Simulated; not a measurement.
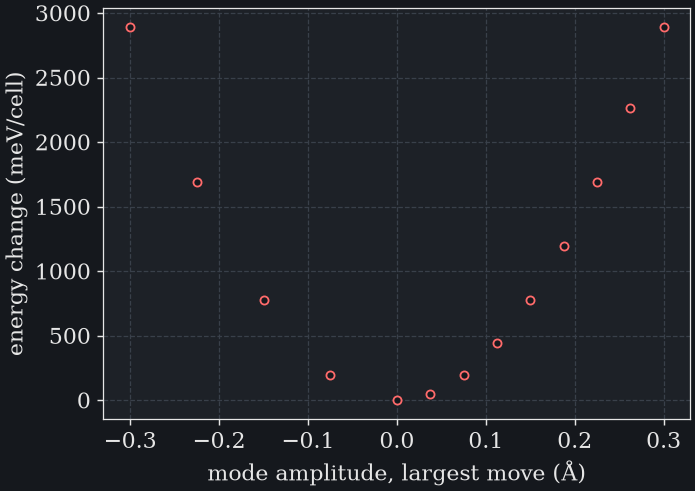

The picture above shows the energy change against mode amplitude for Ta₂Si, space group I4/mcm (No. 140).

The given structure:
```
CELL_PARAMETERS angstrom
-3.08411 3.08411 2.52470
3.08411 -3.08411 2.52470
3.08411 3.08411 -2.52470
ATOMIC_POSITIONS crystal
Ta 0.66358 0.83642 0.50000
Ta 0.83642 0.33642 0.17283
Ta 0.33642 0.16358 0.50000
Ta 0.16358 0.66358 0.82717
Si 0.25000 0.25000 0.00000
Si 0.75000 0.75000 0.00000
```

Displacement pattern for amplitude 1 (x, y, z for each atom, in the order of the cell):
| atom | x | y | z |
| --- | --- | --- | --- |
| Ta1 | 0.00 | 0.00 | 1.00 |
| Ta2 | 0.00 | 0.00 | −1.00 |
| Ta3 | 0.00 | 0.00 | 1.00 |
| Ta4 | 0.00 | 0.00 | −1.00 |
| Si5 | 0.00 | 0.00 | 0.00 |
| Si6 | 0.00 | 0.00 | 0.00 |

Calculation: a normal mode of the cell frozen into a crystal at growing amplitude, by plane-wave density functional theory with PAW datasets, free energies less that of the undisturbed cell; scalar-relativistic. Level: r2SCAN, no spin polarisation.

- wave cutoff: 500 eV
- k mesh: 12×12×12
- occupations: Gaussian
- smearing width: 0.15 eV
- k shift: (0, 0, 0) (mesh steps)
- start: relaxed

The points at mode amplitude −0.225, −0.075, 0.15 and 0.3 follow from computed ones by symmetry.

### Is the given structure stable along this path?

Yes: the energy rises on both sides of the starting structure, which is therefore a minimum along this path.

### What does the calculation give for the harmonic force constant k (E = k x²/2 near the start)?

70.3 eV/Å².

### What does the calculation give for the phonon wavenumber?

162 cm⁻¹.

Timing: 9 of the runs behind this (r2SCAN single point; inputs of 6 atoms) took 21 to 87 s of wall time each (median 32 s), on 1 to 2 threads of Arm Neoverse V1 or virtual AMD Turin (Zen 5). Launch command of the longest: `dft run input.yaml --threads 1 --pin off --max-ram 2560MiB --backend cpu --events-out ev --progress --plain --runs-dir out`. The hosts were shared, and the program was a development build.
